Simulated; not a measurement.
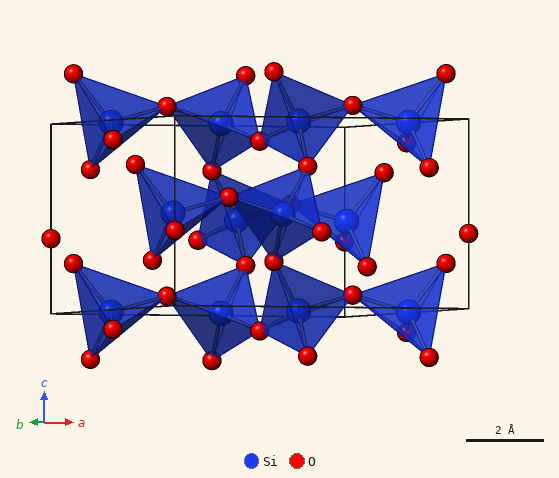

The starting point is crystalline SiO$_{2}$ (set up in Ama2). A polyhedral model of the conventional cell (2 times the calculation's cell), seen from a free direction. Lengths and directions refer to the drawn axes.

The calculation used DFT LDA, scalar-relativistic, plane waves, PAW. (plane-wave cutoff 420 eV; k-point mesh 4 × 6 × 6; occupations gaussian; smearing width 0.02 eV; no spin polarisation)

Now this is done to it. Every silicon atom is replaced by tin, which gives SnO₂. Cell and atoms are relaxed again (to zero pressure within 0.1 GPa, forces under 0.01 eV/Å).

> What does the calculation give for the changed structure?

The volume per atom goes from 14.94 to 21.21 Å³. The drawn cell changes as follows: a 8.253 → 9.580 Å (+16.1 %), b 8.763 → 9.315 Å (+6.3 %), c 4.958 → 5.704 Å (+15.1 %); the volume changes by +42.0 %. The space group stays Ama2 (No. 40).

The changed structure in the same view:

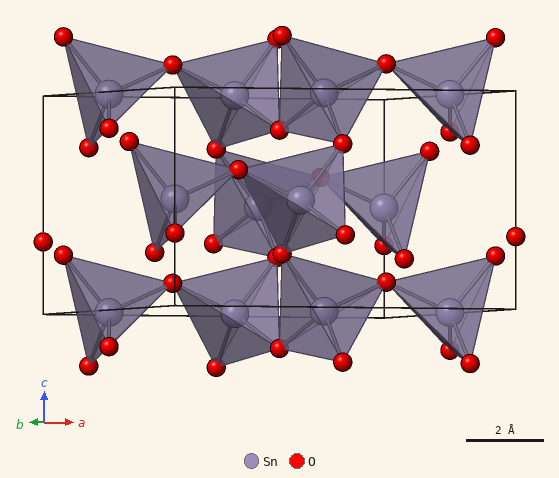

Cost: of two of the runs behind this (LDA cell relaxation; inputs of 12 atoms), the shorter took 2.6 min of wall time and the longer 3.8 min, on 2 threads of Intel Xeon at 2.5 GHz (Skylake/Cascade Lake) or virtual AMD Turin (Zen 5). The hosts were shared, so the times are rough. The program was a development build.
